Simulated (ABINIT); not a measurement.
## AlP: optical-spectrum calculation (part 2 of 2)

The same run, continued: AlP (F-43m, 2 atoms in the cell); Kohn-Sham DFT of a periodic cell, LDA, PseudoDojo NC SR LDA v0.4.1 standard, no spin polarisation (ABINIT 10.8.3); cutoff 489.81 eV, 6×6×6 k-mesh, fixed occupations. The structure derives from an entry of the Crystallography Open Database.

Geometry of the input (Å; fractional positions):
```
0.0000  2.7255  2.7255
2.7255  0.0000  2.7255
2.7255  2.7255  0.0000
P  0.7500  0.7500  0.7500
Al 0.0000  0.0000  0.0000
```

The program's output, continued:
```
 Cartesian components of stress tensor (hartree/bohr^3)
  sigma(1 1)=  4.08882998E-05  sigma(3 2)=  0.00000000E+00
  sigma(2 2)=  4.08882998E-05  sigma(3 1)=  0.00000000E+00
  sigma(3 3)=  4.08882998E-05  sigma(2 1)=  0.00000000E+00

--- !ResultsGS
iteration_state: {dtset: 1, }
comment   : Summary of ground state results
lattice_vectors:
- [  0.0000000,   5.1504486,   5.1504486, ]
- [  5.1504486,   0.0000000,   5.1504486, ]
- [  5.1504486,   5.1504486,   0.0000000, ]
lattice_lengths: [   7.28383,    7.28383,    7.28383, ]
lattice_angles: [ 60.000,  60.000,  60.000, ] # degrees, (23, 13, 12)
lattice_volume:   2.7325314E+02
convergence: {deltae:  1.599E-14, res2:  4.841E-13, residm:  2.093E-16, diffor: null, }
etotal    :  -9.36213895E+00
entropy   :   0.00000000E+00
fermie    :   1.49049566E-01
cartesian_stress_tensor: # hartree/bohr^3
- [  4.08882998E-05,   0.00000000E+00,   0.00000000E+00, ]
- [  0.00000000E+00,   4.08882998E-05,   0.00000000E+00, ]
- [  0.00000000E+00,   0.00000000E+00,   4.08882998E-05, ]
pressure_GPa:  -1.2030E+00
xred      :
- [  7.5000E-01,   7.5000E-01,   7.5000E-01,  P]
- [  0.0000E+00,   0.0000E+00,   0.0000E+00, Al]
cartesian_forces: # hartree/bohr
- [ -0.00000000E+00,  -0.00000000E+00,  -0.00000000E+00, ]
- [ -0.00000000E+00,  -0.00000000E+00,  -0.00000000E+00, ]
force_length_stats: {min:   0.00000000E+00, max:   0.00000000E+00, mean:   0.00000000E+00, }
...

 Integrated electronic density in atomic spheres:
 ------------------------------------------------
 Atom  Sphere_radius  Integrated_density
    1        2.00000          2.85340198
    2        2.00000          0.93707666
================================================================================

 ----iterations are completed or convergence reached----

 Mean square residual over all n,k,spin=   86.339E-18; max=  20.932E-17
 reduced coordinates (array xred) for    2 atoms
       0.750000000000      0.750000000000      0.750000000000
       0.000000000000      0.000000000000      0.000000000000
 rms dE/dt=  0.0000E+00; max dE/dt=  0.0000E+00; dE/dt below (all hartree)
    1       0.000000000000      0.000000000000      0.000000000000
    2       0.000000000000      0.000000000000      0.000000000000

 cartesian coordinates (angstrom) at end:
    1      4.08825000002700     4.08825000002700     4.08825000002700
    2      0.00000000000000     0.00000000000000     0.00000000000000

 cartesian forces (hartree/bohr) at end:
    1     -0.00000000000000    -0.00000000000000    -0.00000000000000
    2     -0.00000000000000    -0.00000000000000    -0.00000000000000
 frms,max,avg= 0.0000000E+00 0.0000000E+00   0.000E+00  0.000E+00  0.000E+00 h/b

 cartesian forces (eV/Angstrom) at end:
    1     -0.00000000000000    -0.00000000000000    -0.00000000000000
    2     -0.00000000000000    -0.00000000000000    -0.00000000000000
 frms,max,avg= 0.0000000E+00 0.0000000E+00   0.000E+00  0.000E+00  0.000E+00 e/A
 length scales=  7.283834200338  7.283834200338  7.283834200338 bohr
              =  3.854439064200  3.854439064200  3.854439064200 angstroms
 Fermi (or HOMO) energy (hartree) =   0.14905   Average Vxc (hartree)=  -0.34071
 Eigenvalues (hartree) for nkpt=  28  k points:
 kpt#   1, nband=  4, wtk=  0.02778, kpt= -0.0833 -0.1667  0.0000 (reduced coord)
  -0.26210    0.09429    0.13435    0.13866
 prteigrs : prtvol=0 or 1, do not print more k-points.

--- !EnergyTerms
iteration_state     : {dtset: 1, }
comment             : Components of total free energy in Hartree
kinetic             :  3.40238794309237E+00
hartree             :  9.12647478652397E-01
xc                  : -3.17288617428354E+00
Ewald energy        : -8.73435525359479E+00
psp_core            :  2.22680674885075E-01
local_psp           : -3.49673100033635E+00
non_local_psp       :  1.50411737873063E+00
total_energy        : -9.36213895285422E+00
total_energy_eV     : -2.54756779134660E+02
band_energy         : -1.02401924914440E-01
...

 Cartesian components of stress tensor (hartree/bohr^3)
  sigma(1 1)=  4.08882998E-05  sigma(3 2)=  0.00000000E+00
  sigma(2 2)=  4.08882998E-05  sigma(3 1)=  0.00000000E+00
  sigma(3 3)=  4.08882998E-05  sigma(2 1)=  0.00000000E+00

-Cartesian components of stress tensor (GPa)         [Pressure= -1.2030E+00 GPa]
- sigma(1 1)=  1.20297531E+00  sigma(3 2)=  0.00000000E+00
- sigma(2 2)=  1.20297531E+00  sigma(3 1)=  0.00000000E+00
- sigma(3 3)=  1.20297531E+00  sigma(2 1)=  0.00000000E+00

================================================================================
== DATASET  2 ==================================================================

--- !DatasetInfo
iteration_state: {dtset: 2, }
dimensions: {natom: 2, nkpt: 28, mband: 20, nsppol: 1, nspinor: 1, nspden: 1, mpw: 1008, }
cutoff_energies: {ecut:  18.0, pawecutdg:  -1.0, }
electrons: {nelect:   8.00000000E+00, charge:   0.00000000E+00, occopt:   1.00000000E+00, tsmear:   1.00000000E-02, }
meta: {optdriver: 0, ionmov: 0, optcell: 0, iscf: -2, paral_kgb: 0, }
...

 mkfilename : getden/=0, take file _DEN from output of DATASET   1.

 Exchange-correlation functional for the present dataset will be:
  LDA: Perdew-Wang 92 LSD fit to Ceperley-Alder data - ixc=7
  J.P.Perdew and Y.Wang, PRB 45, 13244 (1992)

 Real(R)+Recip(G) space primitive vectors, cartesian coordinates (Bohr,Bohr^-1):
 R(1)=  0.0000000  5.1504486  5.1504486  G(1)= -0.0970789  0.0970789  0.0970789
 R(2)=  5.1504486  0.0000000  5.1504486  G(2)=  0.0970789 -0.0970789  0.0970789
 R(3)=  5.1504486  5.1504486  0.0000000  G(3)=  0.0970789  0.0970789 -0.0970789
 Unit cell volume ucvol=  2.7325314E+02 bohr^3
 Angles (23,13,12)=  6.00000000E+01  6.00000000E+01  6.00000000E+01 degrees

 getcut: wavevector=  0.0000  0.0000  0.0000  ngfft=  30  30  30
         ecut(hartree)=     18.000   => boxcut(ratio)=   2.15895
--------------------------------------------------------------------------------

================================================================================
 Non-SCF case, kpt    1 ( -0.08333 -0.16667  0.00000), residuals and eigenvalues=
  4.57E-13  1.47E-13  2.47E-13  8.35E-13  1.62E-13  1.59E-13  3.35E-13  3.96E-13
  1.60E-13  8.57E-13  4.42E-13  2.02E-13  4.18E-13  4.39E-13  9.79E-13  4.99E-13
  7.00E-12  4.47E-10  2.11E-09  1.84E-09
 -2.6210E-01  9.4286E-02  1.3435E-01  1.3866E-01  2.9453E-01  3.0939E-01
  3.4486E-01  3.5161E-01  4.2677E-01  4.7778E-01  5.6115E-01  5.9380E-01
  6.3251E-01  6.6191E-01  8.1539E-01  9.0736E-01  9.1533E-01  9.8896E-01
  1.0087E+00  1.0248E+00
 prteigrs : prtvol=0 or 1, do not print more k-points.

--- !ResultsGS
iteration_state: {dtset: 2, }
comment   : Summary of ground state results
lattice_vectors:
- [  0.0000000,   5.1504486,   5.1504486, ]
- [  5.1504486,   0.0000000,   5.1504486, ]
- [  5.1504486,   5.1504486,   0.0000000, ]
lattice_lengths: [   7.28383,    7.28383,    7.28383, ]
lattice_angles: [ 60.000,  60.000,  60.000, ] # degrees, (23, 13, 12)
lattice_volume:   2.7325314E+02
convergence: {deltae:  0.000E+00, res2:  0.000E+00, residm:  9.978E-13, diffor:  0.000E+00, }
etotal    :  -9.36213895E+00
entropy   :   0.00000000E+00
fermie    :   1.49049566E-01
cartesian_stress_tensor: null
pressure_GPa: null
xred      :
- [  7.5000E-01,   7.5000E-01,   7.5000E-01,  P]
- [  0.0000E+00,   0.0000E+00,   0.0000E+00, Al]
cartesian_forces: null
force_length_stats: {min: null, max: null, mean: null, }
...

 Integrated electronic density in atomic spheres:
 ------------------------------------------------
 Atom  Sphere_radius  Integrated_density
    1        2.00000          2.85340198
    2        2.00000          0.93707666
================================================================================

 ----iterations are completed or convergence reached----

 Mean square residual over all n,k,spin=   50.057E-14; max=  99.780E-14
 reduced coordinates (array xred) for    2 atoms
       0.750000000000      0.750000000000      0.750000000000
       0.000000000000      0.000000000000      0.000000000000

 cartesian coordinates (angstrom) at end:
    1      4.08825000002700     4.08825000002700     4.08825000002700
    2      0.00000000000000     0.00000000000000     0.00000000000000
 length scales=  7.283834200338  7.283834200338  7.283834200338 bohr
              =  3.854439064200  3.854439064200  3.854439064200 angstroms
 Eigenvalues (hartree) for nkpt=  28  k points:
 kpt#   1, nband= 20, wtk=  0.02778, kpt= -0.0833 -0.1667  0.0000 (reduced coord)
  -0.26210    0.09429    0.13435    0.13866    0.29453    0.30939    0.34486    0.35161
   0.42677    0.47778    0.56115    0.59380    0.63251    0.66191    0.81539    0.90736
   0.91533    0.98896    1.00873    1.02478
 prteigrs : prtvol=0 or 1, do not print more k-points.

================================================================================
== DATASET  3 ==================================================================

--- !DatasetInfo
iteration_state: {dtset: 3, }
dimensions: {natom: 2, nkpt: 28, mband: 16, nsppol: 1, nspinor: 1, nspden: 1, mpw: 1008, }
cutoff_energies: {ecut:  18.0, pawecutdg:  -1.0, }
electrons: {nelect:   8.00000000E+00, charge:   0.00000000E+00, occopt:   1.00000000E+00, tsmear:   1.00000000E-02, }
meta: {optdriver: 8, wfk_task: 7, }
...

 mkfilename : getwfk/=0, take file _WFK from output of DATASET   2.

 Exchange-correlation functional for the present dataset will be:
  LDA: Perdew-Wang 92 LSD fit to Ceperley-Alder data - ixc=7
  J.P.Perdew and Y.Wang, PRB 45, 13244 (1992)

--------------------------------------------------------------------------------

 Computation of velocity matrix elements (DDK)

 Parameters extracted from the Abinit header:
    ecut:     18.0
    nkpt:    864
    mband:   20
    nsppol:  1
    nspinor: 1
    useylm:  0
    inclvkb: 2
    bmin: 1, bmax: 20
    Computing diagonal and off-diagonal matrix elements
    Between band index bmin: 1, bmax: 20

== END DATASET(S) ==============================================================
================================================================================

 -outvars: echo values of variables after computation  --------
            acell      7.2838342003E+00  7.2838342003E+00  7.2838342003E+00 Bohr
           etotal1    -9.3621389529E+00
           etotal3     0.0000000000E+00
            fcart1    -0.0000000000E+00 -0.0000000000E+00 -0.0000000000E+00
                      -0.0000000000E+00 -0.0000000000E+00 -0.0000000000E+00
            fcart3     0.0000000000E+00  0.0000000000E+00  0.0000000000E+00
                       0.0000000000E+00  0.0000000000E+00  0.0000000000E+00
            rprim      0.0000000000E+00  7.0710678120E-01  7.0710678120E-01
                       7.0710678120E-01  0.0000000000E+00  7.0710678120E-01
                       7.0710678120E-01  7.0710678120E-01  0.0000000000E+00
           strten1     4.0888299775E-05  4.0888299775E-05  4.0888299775E-05
                       0.0000000000E+00  0.0000000000E+00  0.0000000000E+00
           strten3     0.0000000000E+00  0.0000000000E+00  0.0000000000E+00
                       0.0000000000E+00  0.0000000000E+00  0.0000000000E+00
           xangst      4.0882500000E+00  4.0882500000E+00  4.0882500000E+00
                       0.0000000000E+00  0.0000000000E+00  0.0000000000E+00
             xred      7.5000000000E-01  7.5000000000E-01  7.5000000000E-01
                       0.0000000000E+00  0.0000000000E+00  0.0000000000E+00
 Calculation completed.
```

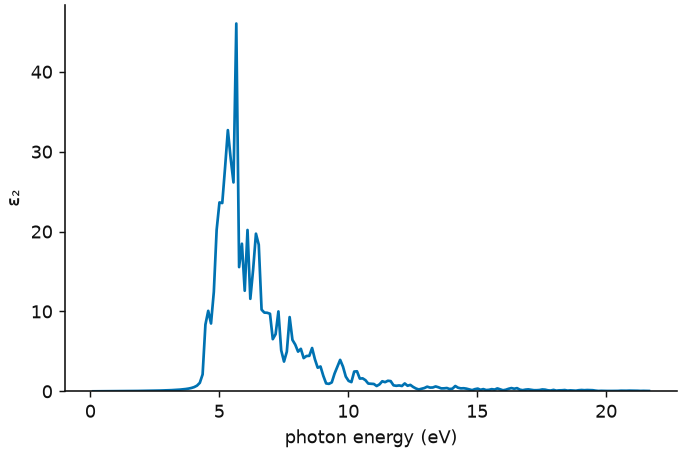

Imaginary part of the dielectric function (first component that the program prints). The highest peak, 46.0, lies at 5.66 eV.

Key numbers:

- outcome: converged
- space group (tolerance 0.01 Å): F-43m (216)
- electrons treated: 8
- free energy: −254.7568 eV
- Fermi energy: 4.056 eV
- pressure: −1.20 GPa
- largest force (length of the vector): under 0.001 eV/Å

Notes:

Points of doubt noted for this run: cutoff too low for stress; second order with scissor.

Hardware: one thread of Intel Xeon at 2.7 GHz. The host was shared with other jobs.
